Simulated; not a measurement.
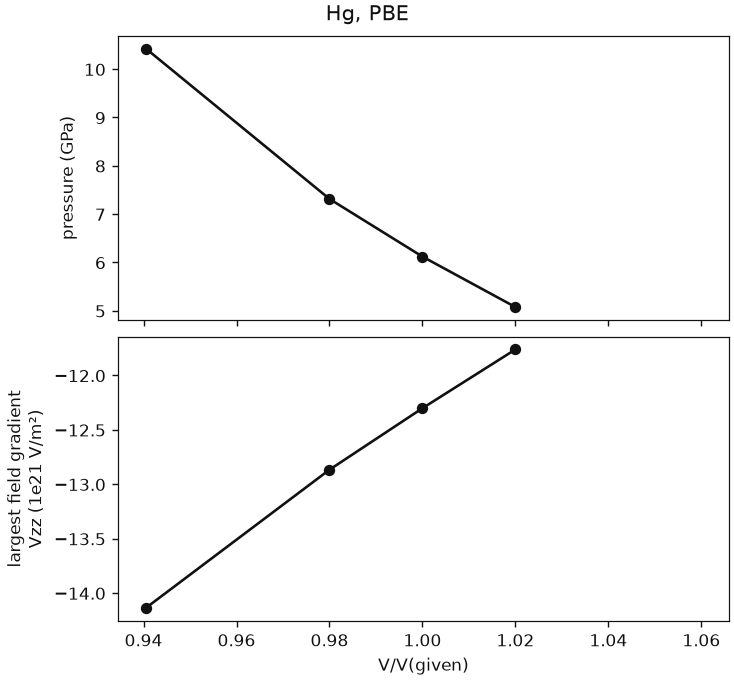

The plot gives the computed pressure and largest field gradient Vzz against V/V(given) for Hg, space group R-3m (No. 166).

The given structure:
```cif
data_structure
_symmetry_space_group_name_H-M 'P 1'
_symmetry_Int_Tables_number 1
_cell_length_a 2.9969
_cell_length_b 2.9969
_cell_length_c 2.9969
_cell_angle_alpha 70.517
_cell_angle_beta 70.517
_cell_angle_gamma 70.517
_cell_volume 23.16
loop_
_atom_site_label
_atom_site_type_symbol
_atom_site_fract_x
_atom_site_fract_y
_atom_site_fract_z
_atom_site_occupancy
Hg1 Hg 0.00000 0.00000 0.00000 1
```

How it was computed, with an electronic-structure code: periodic Kohn-Sham DFT of a crystal at fixed atoms, scaled to the stated factor times the given cell; pressure positive in compression. Level: PBE, no spin-orbit coupling.

- method: frozen-core PAW
- relativity: scalar
- k mesh: 12×12×12
- occupations: Fermi–Dirac
- smearing width: 0.03 eV
- wave cutoff: 420 eV
- PAW set: soft_2

V(given) is 23.16 Å³/atom.

The point at V/V(given) 1.060 is left out of the plot. What does the calculation give there?

```csv
V/V(given),pressure (GPa),largest field gradient Vzz (1e21 V/m²)
1.060,3.340,-10.543
```

Limits of the calculation: field gradient without spin-orbit coupling on heavy atoms; no gap: field gradients move with the k mesh; no spin-orbit coupling on heavy atoms; the volumes run don't bracket the minimum of the energy, so any equilibrium value is extrapolated; the atomic fractions, and in a volume scan the shape, are frozen while scaling, which makes layered, chain and framework solids too stiff.

Timing: 5 timed runs behind this needed 4.1 to 9.2 s of wall time each (median 4.3 s), on one thread (processor not recorded). The program was a development build.
